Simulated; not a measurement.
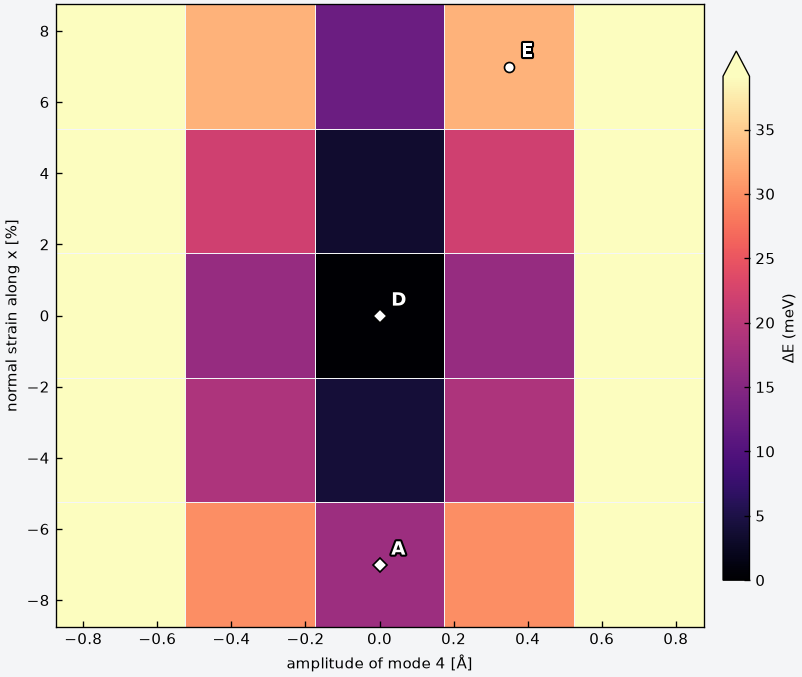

K (P6_3/mmc, No. 194; 2 atoms in the cell). 
- The energy is mapped over a normal mode and a strain (zone-centre modes of the 2-atom cell of this scan) (x along [1 0 0], y along [1 2 0], z along [0 0 1] of the conventional cell).
- Coordinates scanned: (1) amplitude of mode 4 (32 cm⁻¹), largest displacement in the unstrained cell; (2) normal strain along x.
- Nothing is relaxed (the pattern is fixed in fractional coordinates).
- The grid has 5 × 5 points; 15 points were computed and 10 follow by symmetry.
- Points are written as (first, second).
- All energies are given in meV per cell relative to the lowest grid point.
- Level of theory: DFT PBEsol, scalar-relativistic, plane waves, PAW. Settings: cutoff 420 eV, k-mesh 12×12×6 in the order of the run's cell vectors, gaussian smearing 0.15 eV, no spin polarisation.

In the figure: one coloured cell a grid point, one colour for all values above the top of the scale, lettered points.

### Is D the lowest point of the computed grid?

Yes. D, at (0.00 Å, 0.0 %), has the lowest energy of the grid.

### Rank the lettered points by energy, lowest first.

D (0 meV), A (17 meV), E (33 meV).

Time and hardware: the run behind this (2 atoms in its input) needed 4.6 min (wall time) on one thread of Arm Neoverse V2. Launch command: `dft run input.yaml --threads 1 --pin off --max-ram 2048MiB --backend cpu --events-out ev --progress --plain --runs-dir out`. The host was shared, and the program was a development build.
